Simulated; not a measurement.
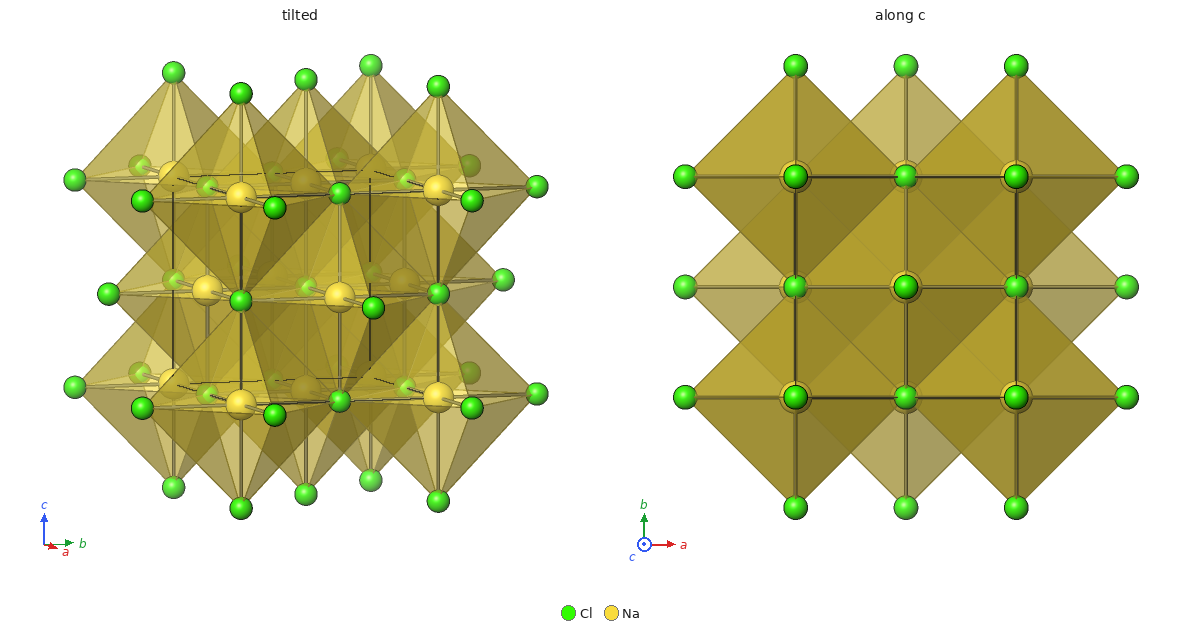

NaCl, rock salt (NaCl type), space group Fm-3m (No. 225), a = 5.588 Å, b = 5.588 Å, c = 5.588 Å, α = 90.00°, β = 90.00°, γ = 90.00°. A polyhedral rendering, viewed slightly off an axis and along the c axis. The wireframe shows the conventional unit cell. Some neighbours outside the box are added. The cell is a structure listed in the Materials Project.

One fixed geometry was run with a growing share of exact exchange in a hybrid functional, screened with ω = 0.2 Å⁻¹. Alike in all runs: unnamed code; functional HSE06 form with a typed share of exact exchange; potentials built-in PAW; cutoff 420 eV; k mesh 4 × 4 × 4 on the run's cell of 2 atoms; occupations fermi-dirac, width 0.05 eV; no spin polarisation; no spin-orbit coupling.

```tsv
share of exact exchange	gap (eV)	pressure (GPa)
0.05	5.49	1.4
0.10	5.77	1.3
0.15	?	?
0.20	6.34	1.1
0.25	6.62	1.0
0.30	6.91	0.8
0.40	7.49	0.6
0.50	8.07	0.4
```

### Fit a straight line to the gaps given and fill in the missing row.

The line is gap = 5.20 eV + 5.72 eV × share, which gives 6.06 eV at 0.15. The run gave 6.05 eV and a pressure of 1.2 GPa.

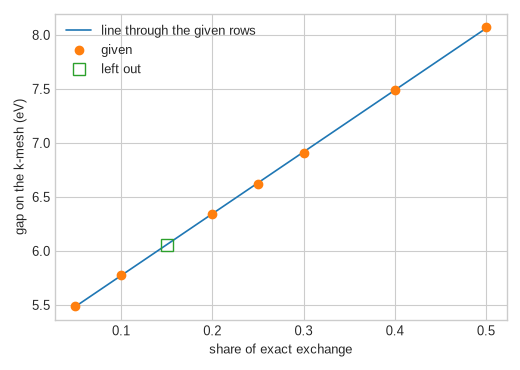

Gap against the share of exact exchange. Gaps are the least found among the computed k-points, which can miss the band edges.

Caveat: the k mesh is coarse (spacing up to 0.49 Å⁻¹), so the values aren't converged, least of all with exact exchange; the PAW data sets were made with another functional, which shifts forces and pressure a little.

Time and hardware: 8 timed runs behind this (inputs of 2 atoms) took 4.5 to 5.6 s of wall time each (median 4.6 s), on 2 threads of Arm Neoverse V1. Launch command: `dft run input.yaml --threads 2 --pin off --max-ram 5632MiB --backend cpu --events-out ev --progress --plain --runs-dir out`. The hosts were shared, so the times are rough. The program was a development build.
